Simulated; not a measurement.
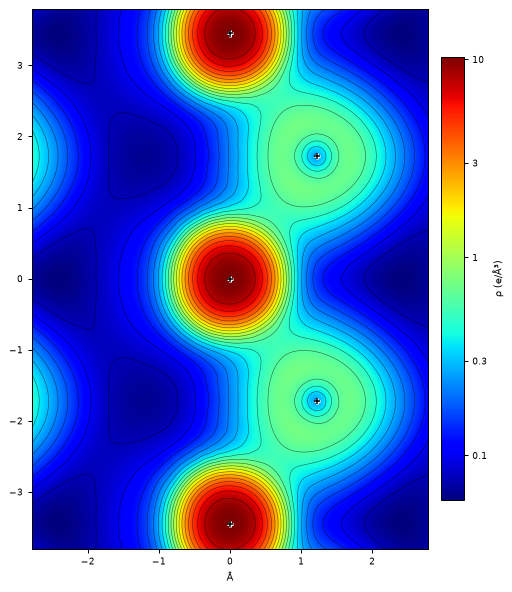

The valence pseudo-density on a plane through atoms (crosses mark nuclei in the plane).

Computed with DFT PBEsol, scalar-relativistic, plane waves, PAW.

Candidates:
A. CdAg, a = 3.25 Å, b = 3.25 Å, c = 3.50 Å, α = 90.00°, β = 90.00°, γ = 90.00°. Space group P4/mmm; changed on purpose from its base cell (strain -0.025 along x and y, +0.050 along z, atoms carried along); computed without spin polarisation.
B. TiB, a = 4.88 Å, b = 4.88 Å, c = 4.88 Å, α = 90.00°, β = 90.00°, γ = 90.00°. Space group F-43m; computed pressure about 2 GPa in this cell; computed without spin polarisation.
C. Li, a = 3.22 Å, b = 3.22 Å, c = 3.22 Å, α = 90.00°, β = 90.00°, γ = 90.00°. Space group Im-3m; changed on purpose from its base cell (strain -0.080 along x and y, -0.080 along z, atoms carried along); computed pressure about 4 GPa in this cell; computed without spin polarisation.

Which system is this?

Answer. Candidate B: TiB on the (011) plane of the conventional cell, which holds Ti and B. Ti–B (2.11 Å): ρ at the midpoint is about 0.55 e/Å³.

Time and hardware: 3 timed runs behind this took 2.3 to 14 s of wall time each, on one thread of Arm Neoverse V1 or Arm Neoverse V2. Launch command: `dft run input.yaml --threads 1 --pin off --max-ram 2560MiB --backend cpu --events-out ev --progress --plain --runs-dir out`. The hosts were shared with other jobs. The program was a development build.
